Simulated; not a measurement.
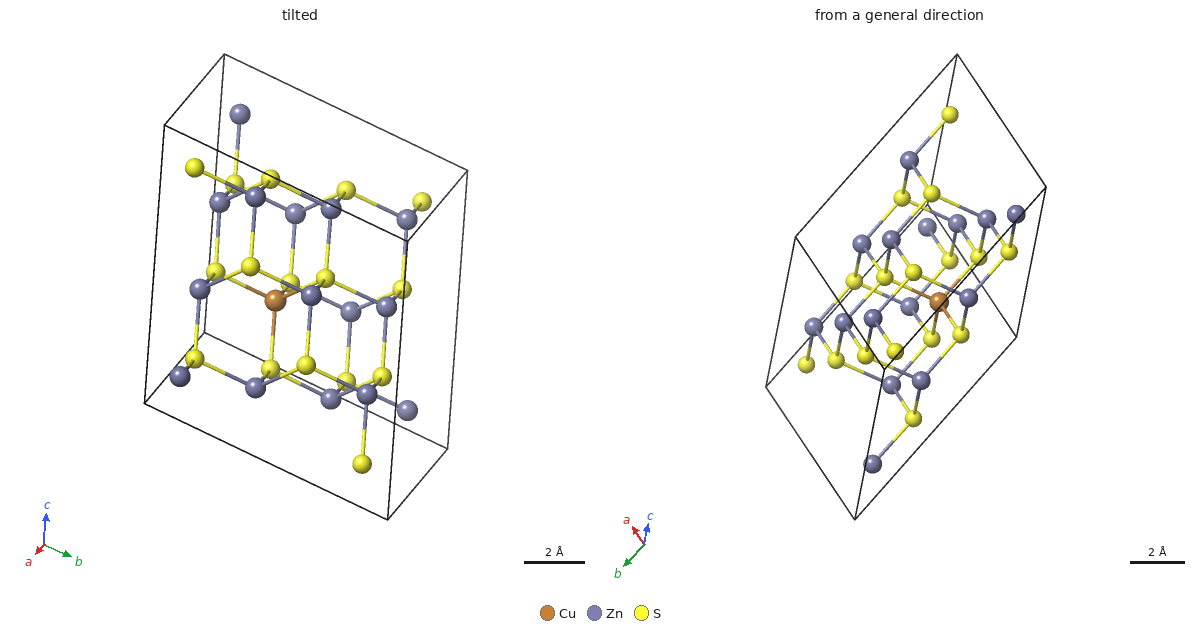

We look at a ball-and-stick model of the crystal slightly off an axis and from a general direction. Thin lines show the supercell, with boundary atoms drawn in all their periodic places. The host is ZnS, in a cell of 32 sites, and the cell is neutral.

> What imperfection does the supercell contain?

Copper on a zinc site (a substitutional impurity). It is bonded to four S in a tetrahedral arrangement at about 2.3 Å.

Run with an electronic-structure code, DFT PBE, scalar-relativistic, plane waves, PAW and these settings: 420 eV cutoff, the zone sampled with 2×2×2 points, Gaussian smearing of 0.02 eV, collinear spins.

> Does the calculation give a net moment?

Yes, a net moment of 1.0 μB per cell in this solution.

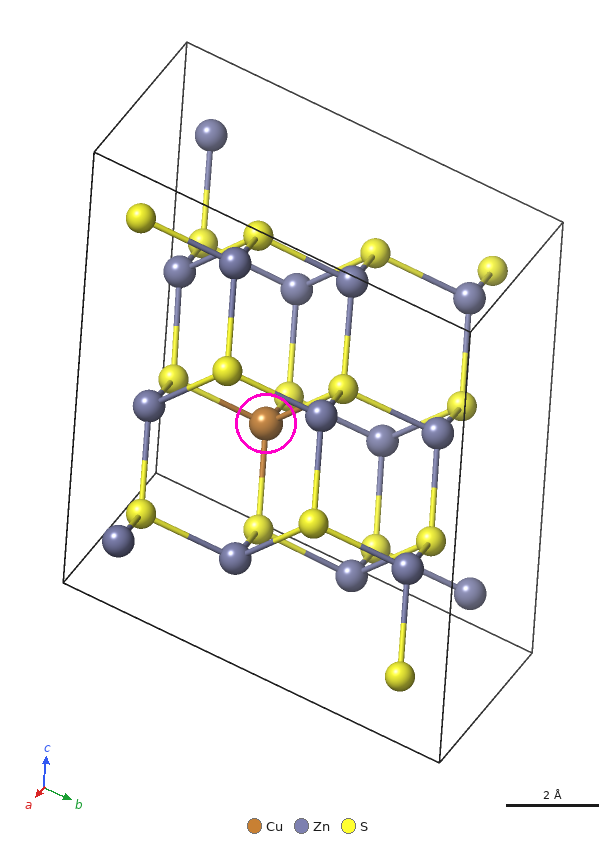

The same cell with a ring at the defect's site.

The atoms were relaxed in the host's cell with the program, DFT PBE, scalar-relativistic, plane waves, PAW.

Run time: the PBE relaxation behind this (32 atoms in its input) took 62 s of wall time on 8 threads of Arm Neoverse V1, with a peak memory of 2.5 GiB. The machine was shared, and the program was a development build.
